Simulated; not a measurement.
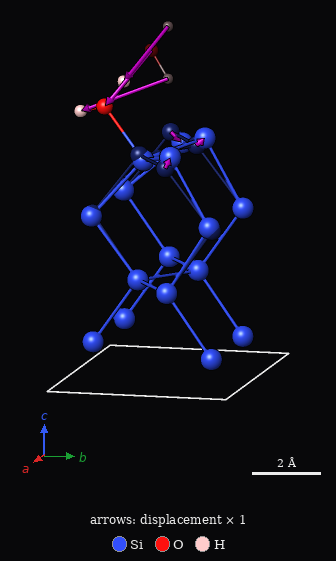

A constrained relaxation of a slab of composition Si$_{16}$H$_{2}$O (cut from the Fd-3m phase). The starting structure is drawn faded, the final one solid; purple arrows show the displacements, at their true length.

Style: ball-and-stick. Shown: the cell of the calculation, outlined in the plane, without the vacuum (origin shifted), slightly off an axis.

Case: 1 H2O a cell, upright, over a bridge Si-Si site. The slab is the (1 1 0) face of Si with H2O on it. 8 atoms are held fixed.

All numbers below come from an electronic-structure code, DFT PBE+D3(BJ), scalar-relativistic, plane waves, PAW.

Input file:
```yaml
crystal:
  lattice:
    - [7.6671877233, 0.0, 0.0]
    - [0.0, 5.4215204318, 0.0]
    - [0.0, 0.0, 25.3164907925]
  atoms:
    - { symbol: Si, position: [0.25, 0.0, 0.3159995619] }
    - { symbol: Si, position: [0.75, 0.0, 0.3159995619] }
    - { symbol: Si, position: [0.5, 0.25, 0.3159995619] }
    - { symbol: Si, position: [0.0, 0.25, 0.3159995619] }
    - { symbol: Si, position: [0.5, 0.5, 0.3917129357] }
    - { symbol: Si, position: [0.0, 0.5, 0.3917129357] }
    - { symbol: Si, position: [0.75, 0.75, 0.3917129357] }
    - { symbol: Si, position: [0.25, 0.75, 0.3917129357] }
    - { symbol: Si, position: [0.75, 0.0036677553, 0.4679304438] }
    - { symbol: Si, position: [0.25, 0.0036677553, 0.4679304438] }
    - { symbol: Si, position: [0.0, 0.2463322447, 0.4679304438] }
    - { symbol: Si, position: [0.5, 0.2463322447, 0.4679304438] }
    - { symbol: Si, position: [0.0, 0.5080634537, 0.539568104] }
    - { symbol: Si, position: [0.5, 0.5080634537, 0.539568104] }
    - { symbol: Si, position: [0.25, 0.7419365463, 0.539568104] }
    - { symbol: Si, position: [0.75, 0.7419365463, 0.539568104] }
    - { symbol: O, position: [0.3448310104, 0.5216544709, 0.6550264439] }
    - { symbol: H, position: [0.375, 0.625, 0.6240979868] }
    - { symbol: H, position: [0.375, 0.625, 0.685958851] }
basis:
  ecutwfc: 420
kpoints:
  mp_grid: { grid: [2, 3, 1] }
hamiltonian:
  xc: pbe
  dispersion: d3bj
scf:
  occupations: { method: gaussian, width: 0.05 }
output:
  forces: true
  eigenvalues: true
  write_density: true
  write_potential: true
  elf: true
  volumetric_format: npy
relax:
  adjacent_minimum: "off"
  f_tol: 0.04
  max_steps: 100
  constraints: [{ sites: [0, 1, 2, 3, 4, 5, 6, 7] }]
efield:
  axis: 3
  dipole_correction: true
  ramp_width: 0.04
```

Launched with:
```bash
dft run input.yaml --threads 2 --pin off --max-ram 5120MiB --backend cpu --events-out ev --progress --plain --runs-dir out
```

Question: What happened in the run?

Answer: The atom that moves furthest is H18 (2.83 Å at 68° to the normal (−c side)). Largest moves by element: H 2.83 Å, O 2.16 Å, Si 0.46 Å. The cell doesn't change. Some distances before and after: Si14–O17 3.157 → 1.965 Å, Si14–Si16 2.298 → 2.373 Å, Si14–Si15 2.298 → 2.355 Å, Si10–Si15 2.303 → 2.354 Å. New near contacts form: Si14–O17 (3.16 → 1.97 Å). Among the angles between lasting bonds that change: Si9–Si16–Si13 109.9° → 88.6°, Si10–Si15–Si13 109.9° → 91.7°, Si9–Si16–Si14 109.9° → 96.5°. After 43 accepted moves (48 points after the start) the energy has fallen by 1.120 eV per cell of the calculation. The largest force component left free by the constraints goes from 0.71 to 0.022 eV/Å. The line search rejected the trial steps at points 2, 9, 30, 44, 47 of the run, counted from 0. The run took 14 min on 2 threads of Arm Neoverse V1, on a shared host, peak memory 1.2 GiB.

Limits of the set-up: the periodic images lie only 5.4 Å apart, so the values are limited by the cell's size.
